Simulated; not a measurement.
Consider this structure.

```
Cu
1.0
     2.53050    0.00000    0.00000
    -1.26525    2.19148    0.00000
     0.00000    0.00000    4.12986
Cu
2
Direct
  0.33333 0.66667 0.23547
  0.66667 0.33333 0.76453
```

**Work out the structure from the coordinates.**

The element is copper. The structure has P-3m1 (No. 164) symmetry and a primitive hexagonal lattice. The cell holds two atoms. Cu is coordinated by twelve Cu in a distorted anticuboctahedral arrangement at 2.43 to 2.63 Å. The bonds build a three-dimensional framework.

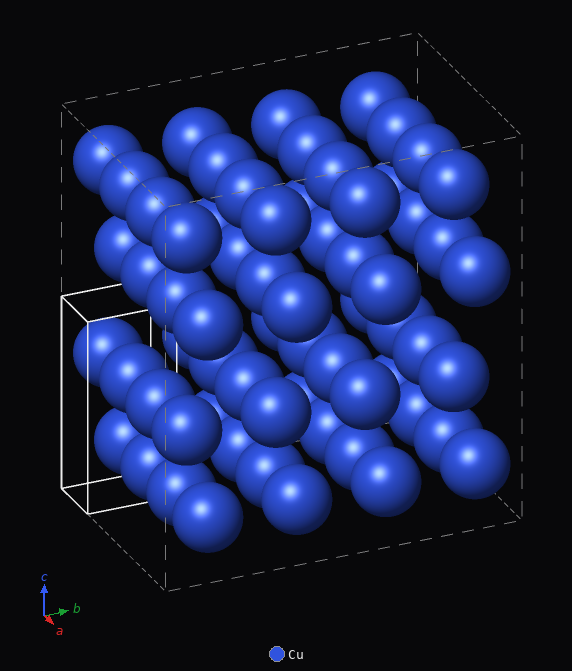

We look at a spheres-only model of the crystal slightly off an axis. The structure is repeated 4×4×2 times; solid lines mark one conventional unit cell. Colours: copper blue.

It goes back to a structure listed in the Materials Project. The cell was then strained or its atoms displaced on purpose. A calculation with the program used it as input.

At this level of theory the run's own cell isn't at rest (force components up to 1.0 eV/Å), so its distances can differ from those at equilibrium, the more so the softer the solid.

The r2SCAN single point behind this (2 atoms in its input) needed 77 s (wall time) on 2 threads of Intel Xeon at 2.5 GHz (Skylake/Cascade Lake), with a peak memory of 0.88 GiB. The host was shared with other jobs. The program was a development build.
